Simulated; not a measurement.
Al2Cu

Input file:

```
crystal:
  lattice:
    - [-2.0273575168, 2.0273575168, 2.8669875134]
    - [2.0273575168, -2.0273575168, 2.8669875134]
    - [2.0273575168, 2.0273575168, -2.8669875134]
  atoms:
    - { symbol: Al, position: [0.75, 0.2592484921, 0.5092484921] }
    - { symbol: Al, position: [0.25, 0.7592484921, 0.5092484921] }
    - { symbol: Cu, position: [0.5, 0.4921462076, -0.0078537924] }
basis:
  ecutwfc: 500
kpoints:
  mp_grid: { grid: [16, 16, 16] }
hamiltonian:
  xc: r2scan
scf:
  occupations: { method: gaussian, width: 0.15 }
output:
  forces: true
  stress: true
  eigenvalues: true
  write_density: true
  write_potential: true
  elf: true
  volumetric_format: npy
```

Run with:

```sh
dft run input.yaml --threads 2 --pin off --max-ram 5120MiB --backend cpu --events-out ev --progress --plain --runs-dir out
```

Below, planes, directions and counts refer to the conventional cell (a = 4.05 Å, b = 5.73 Å, c = 4.05 Å, α = 90.00°, β = 90.00°, γ = 90.00°).

Space group Imm2; a cell that goes back to a database of computed crystals (as listed there, or changed since), not necessarily the ambient phase; not relaxed (largest force 0.5 eV/Å); computed without spin polarisation.

Level of theory: DFT r2SCAN, scalar-relativistic, plane waves, PAW.

In a PAW calculation such maps are meaningful between the atoms, not at the nuclei.

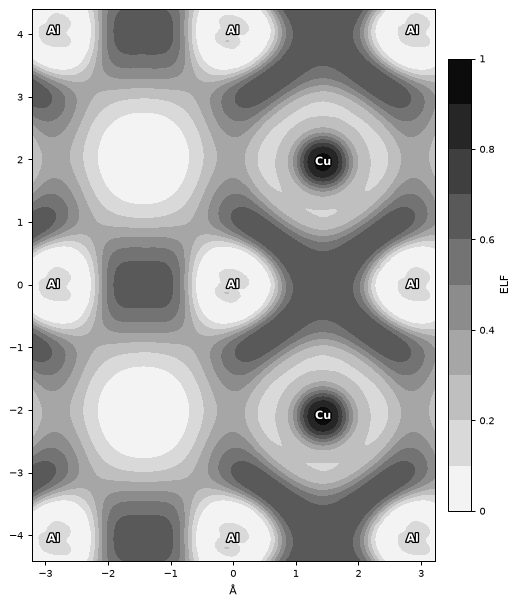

Figure 1. Electron localisation function on the (100) plane of the conventional cell.

### What do the fields say about this system?

- The plane passes through Al and Cu nuclei.
- Al–Cu (2.43 Å): the ELF peaks at about 0.70 between the atoms.
- Al–Cu (2.54 Å): the ELF peaks at about 0.70 between the atoms.
- The features right at Cu lie inside the PAW spheres, where the map follows smoothed inner orbitals and isn't to be read closely.

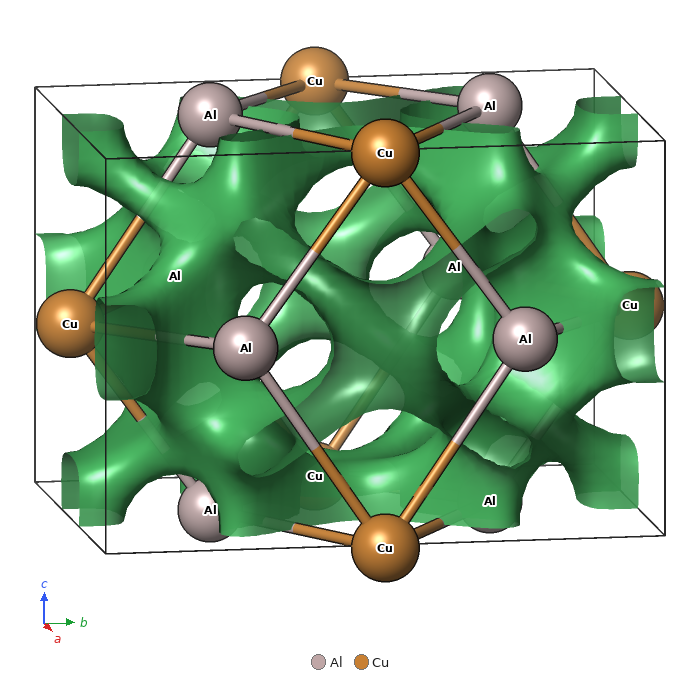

Figure 2. Isosurface of the electron localisation function at 0.55 (green), seen at an oblique angle. Core shells and regions of very low density are left out. Sticks mark near contacts.

### Identify the bonds, lone pairs and shells in this picture.

The ELF exceeds this value in one network that runs through the whole crystal, counted in one cell of 6 atoms. Any copies at cell faces, edges or corners count once. Profiles from the grid: Al–Cu (2.48 Å): the ELF peaks at about 0.70 between the atoms.

### Does the calculation make it a metal, or give it a gap?

It is metallic or semimetallic at this level of theory: no gap opens.

Run time: the r2SCAN single point behind this (3 atoms in its input) took 55 s of wall time on 2 threads of Intel Xeon Platinum 8375C (Ice Lake), with a peak memory of 1 GiB. The host was shared, so the time is rough. The program was a development build.
